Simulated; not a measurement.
**Ru: 6 runs along one coordinate**

System: Ru (P6₃/mmc, 2 atoms in the cell).
Method: DFT LDA, scalar-relativistic, plane waves, PAW, no spin polarisation.

The 6 runs differ only in the geometry, by a strain of the cell at fixed fractional positions. Against run 4, the strain is εzz = η. The structure derives from an entry of the Crystallography Open Database.

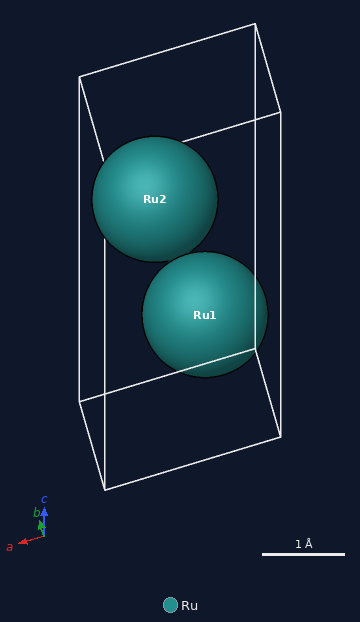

Figure 1. The structure of run 4 (spheres-only view of the cell of the calculation, seen at an oblique angle; atoms are numbered from 1 in the order of the input).

### Input of run 4
```yaml
crystal:
  lattice:
    - [2.7057993342, 0.0, 0.0]
    - [-1.3528996671, 2.343290961, 0.0]
    - [0.0, 0.0, 4.3889475]
  atoms:
    - { symbol: Ru, position: [0.3333333333, 0.6666666667, 0.25] }
    - { symbol: Ru, position: [0.6666666667, 0.3333333333, 0.75] }
basis:
  ecutwfc: 420
kpoints:
  mp_grid: { grid: [21, 21, 12] }
hamiltonian:
  xc: lda
scf:
  occupations: { method: gaussian, width: 0.15 }
output:
  forces: true
  stress: true
  eigenvalues: true
```

Lattice vectors (Å) and fractional positions of run 4:
```
   2.705799    0.000000    0.000000
  -1.352900    2.343291    0.000000
   0.000000    0.000000    4.388947
Ru  0.333333  0.666667  0.250000
Ru  0.666667  0.333333  0.750000
```

Run 5 differs from it as follows:
```diff
-    - [0.0, 0.0, 4.3889475]
+    - [0.0, 0.0, 4.6030425]
```

### Results, with one run withheld

```tsv
run	strain parameter η (%)	free energy per atom, from the lowest run given (meV)	pressure (GPa)
1	−12.1951	209.61	36.52
2	−9.7561	76.98	20.62
3	−7.3171	0.00	7.41
4	0.0000	26.47	−19.45
5	4.8780	?	?
6	7.3171	299.54	−33.07
```

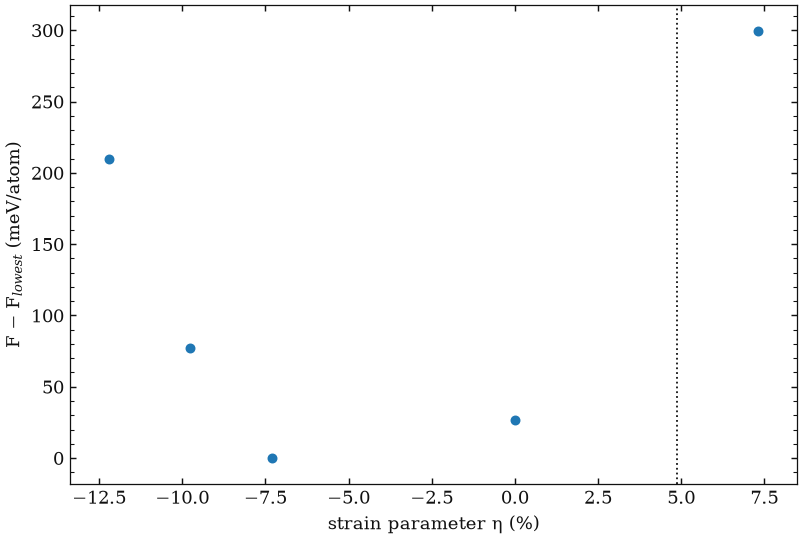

Figure 2. Free energy per atom of the runs given; the dotted line marks run 5.

Estimate the energy of run 5 from the others.

A cubic polynomial in the coordinate, fitted to the 5 runs given, misses them by at most 0.34 meV per atom. With x = η + 4.3902, it reads F = −30.865 − 0.039552 x + 3.33 x² − 0.078242 x³ (meV per atom). At run 5 it gives 192.52 meV per atom, and the run itself gives 190.20. The fit has its minimum at η = −4.3843 %.

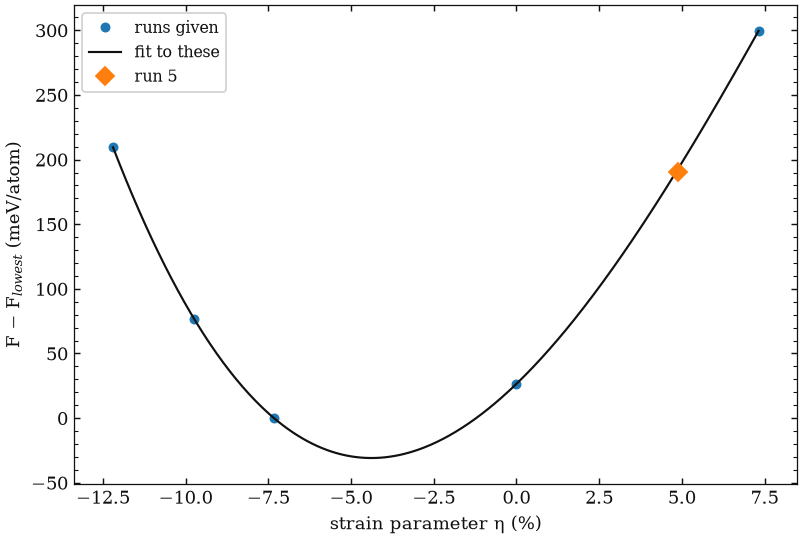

Figure 3. The fit and the withheld run.

### Output, shortened to warnings, some set-up lines, iterations and results (run 5)
```
Basis set: ecut = 420 eV, 573 PW (Γ)
Symmetry: 24 space group operations
k-points: 336 of 5292
Initial density: superposition of atomic densities (neutral atoms: chi_scale 0, normalization atom), corrected by the library's trained network
[...]
SCF iter   1: F=—  HF=-11516.145834 eV  |F-HF|=—  |Δ(HF+E_count)|=         —  Δρ=9.93e-3  dr2=1.40e-2  ethr=1.77e-3  ⟨swp⟩=4.9  Hψ=26363  notcnv=0
SCF iter   2: F=—  HF=-11516.144114 eV  |F-HF|=—  |Δ(HF+E_count)|=   1.72e-3  Δρ=5.01e-3  dr2=2.96e-3  ethr=4.36e-5  ⟨swp⟩=2.8  Hψ=12248  notcnv=0
SCF iter   3: F=—  HF=-11516.143609 eV  |F-HF|=—  |Δ(HF+E_count)|=   5.04e-4  Δρ=6.38e-4  dr2=3.63e-5  ethr=9.26e-6  ⟨swp⟩=2.0  Hψ=9278  notcnv=0
SCF iter   4: F=—  HF=-11516.143610 eV  |F-HF|=—  |Δ(HF+E_count)|=   1.17e-6  Δρ=8.20e-5  dr2=1.39e-6  ethr=1.13e-7  ⟨swp⟩=2.7  Hψ=10486  notcnv=0
SCF iter   5: F=-11516.143610 eV  HF=-11516.143610 eV  |F-HF|=1.03e-8  |Δ(HF+E_count)|=   2.79e-7  Δρ=1.82e-5  dr2=6.55e-8  ethr=4.34e-9  ⟨swp⟩=2.1  Hψ=9053  notcnv=0
SCF iter   6: F=-11516.143610 eV  HF=-11516.143610 eV  |F-HF|=1.46e-10  |Δ(HF+E_count)|=   4.62e-9  Δρ=2.73e-6  dr2=1.64e-9  ethr=2.05e-10  ⟨swp⟩=2.3  Hψ=23152  notcnv=0
SCF 1 converged in 6 iterations: F = -11516.143610 eV  dr2 = 1.64e-9
SCF converged after 6 iterations
Free energy (F): -11516.143610 eV
Harris-Foulkes:  -11516.143610 eV  (|F-HF|=1.46e-10)
Internal energy: -11516.124244 eV  (E = F + TS)
E sigma→0 (E₀):  -11516.133927 eV
Entropy (-TS):   -0.019366 eV (-9.683 meV/atom)
Fermi energy:    21.203956 eV
--- Per-component energies (eV) ---
  E_band       = -172.220661
  E_kinetic    = 1022.589551
  E_local      = -2675.372683  (includes V_loc(G=0)·N_el)
  E_nonlocal   = 696.283899
  E_hartree    = 853.874033
  E_xc         = -376.687874
  E_vxc        = -474.672883  (∫ρ·V_xc dr)
  E_paw        = -6682.136393  (= ΣΔE_a)
  E_vpaw       = -448.795364  (= ΣTr[D̂ρ^β])
  E_aug_tail   = -0.000437  (compensation charges beyond the density's cutoff)
  E_ewald      = -4355.817710
  E_core_change = 1.143370  (= ΣΔE_core)
  E_smearing   = -0.019366  (= −TS)
  E_closure    = 0.000000  (closes the sum)
  Σ components = -11516.143610   (vs F -11516.143610, Δ=0.00e0)
--- Forces (eV/Å), atoms counted from 1 ---
  atom   1  Ru    -0.00000000    -0.00000000     0.00000000
  atom   2  Ru    -0.00000000     0.00000000     0.00000000
  max |Σ_I F_I| component: 1.85e-17 eV/Å
--- Stress (GPa, compression-positive) ---
      -20.447425       0.000000       0.000000
        0.000000     -20.447425      -0.000000
        0.000000      -0.000000     -48.021299
  P = ⅓ Tr σ = -29.6387 GPa (-296.387 kbar)
```

Time and hardware: 6 timed runs behind this (LDA single point; inputs of 2 atoms) took 13 to 14 s of wall time each (median 14 s), on one thread (processor not recorded). The program was a development build.
